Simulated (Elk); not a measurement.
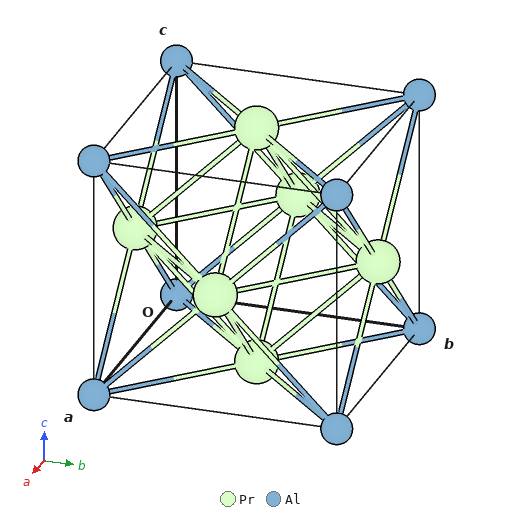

One unit cell is drawn above. Crystal: Pr3Al, the input geometry of an electronic-structure calculation (not necessarily at equilibrium). Symmetry computed with spglib at a tolerance of 0.002 Å; standard conventional cell.

```
Pr Al
1.0
     4.92750    0.00000    0.00000
     0.00000    4.92750    0.00000
     0.00000    0.00000    4.92750
Pr Al
3 1
Direct
  0.00000 0.50000 0.50000
  0.50000 0.50000 0.00000
  0.50000 0.00000 0.50000
  0.00000 0.00000 0.00000
```

**What is its point group?**

m-3m (Oh), order 48, cubic system: three fourfold axes, four threefold axes, six twofold axes, nine mirror planes, an inversion centre.

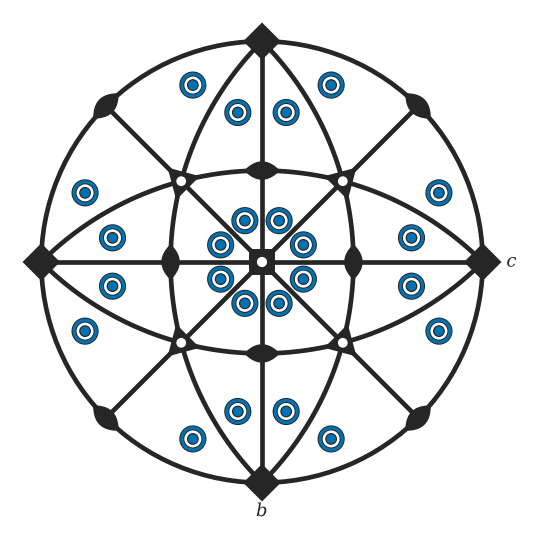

Stereographic projection: filled dots lie in the upper hemisphere, open rings in the lower; heavy lines are mirror planes (a heavy rim: a mirror in the plane of the page); lens, triangle, square and hexagon are 2-, 3-, 4- and 6-fold axes, a lens in an open square is −4, a triangle in an open hexagon −6; thin dashed diameters join the ends of axes that lie in the page; a small open circle marks inversion. The poles are one general form. The a axis points at the viewer.

**What does this class allow?**

Class m-3m is centrosymmetric, so neither piezoelectric nor pyroelectric; it is not chiral. Its Laue class is m-3m.

The run behind this (4 atoms in its input) needed 6.2 min of wall time on one thread (processor not recorded).
